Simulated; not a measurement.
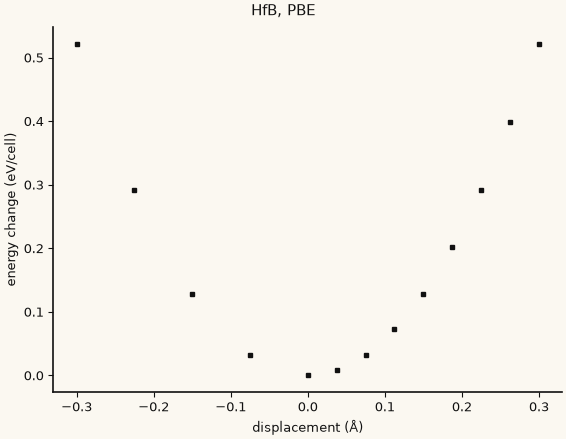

Plotted: energy change against displacement for HfB, space group Fm-3m (No. 225).

Starting cell:
```xyz
2
Lattice="0.0000 2.3100 2.3100 2.3100 0.0000 2.3100 2.3100 2.3100 0.0000" Properties=species:S:1:pos:R:3 pbc="T T T"
Hf    2.3100    2.3100    2.3100
B     0.0000    0.0000    0.0000
```

Calculation: all atoms of one element of a crystal moved along a line, all else fixed, by plane-wave density functional theory with PAW datasets, free energies less that of the undisturbed cell, pressure positive in compression; scalar-relativistic. Level: PBE, no spin polarisation.

wave cutoff 420 eV; k mesh 18×18×18; occupations Gaussian; smearing width 0.15 eV; k shift (0, 0, 0) (mesh steps); start as given; moved element B; direction (0.5774, 0.5774, 0.5774) (Cartesian unit vector).

The points at displacement −0.225, −0.075, 0.15 and 0.3 follow from computed ones by symmetry.

From this curve and the settings, what does the calculation give for the force along the direction (sum over moved atoms) and pressure at the same points?

The force along the direction (sum over moved atoms) falls from 3.50 eV/Å at displacement −0.3000 Å to −3.50 eV/Å at 0.3000 Å, and changes sign near 0.000 Å. The pressure goes from 36.058 GPa at displacement −0.3000 Å to 36.058 GPa at 0.3000 Å, not monotonically, with a low of 29.803 GPa at 0.0000 Å.

```tsv
displacement (Å)	force along the direction (sum over moved atoms) (eV/Å)	pressure (GPa)
-0.3000	3.50	36.058
-0.2250	2.63	33.358
-0.1500	1.72	31.385
-0.0750	0.86	30.201
0.0000	0.00	29.803
0.0375	-0.43	29.903
0.0750	-0.86	30.201
0.1125	-1.29	30.695
0.1500	-1.72	31.385
0.1875	-2.17	32.276
0.2250	-2.63	33.358
0.2625	-3.07	34.618
0.3000	-3.50	36.058
```

Note: reference crystal is not relaxed.

Timing: 9 of the runs behind this (PBE single point; inputs of 2 atoms) took 5.1 to 43 s of wall time each (median 27 s), on one thread of Arm Neoverse V2. Launch command: `dft run input.yaml --threads 1 --pin off --max-ram 2560MiB --backend cpu --events-out ev --progress --plain --runs-dir out`. The hosts were shared, and the program was a development build.
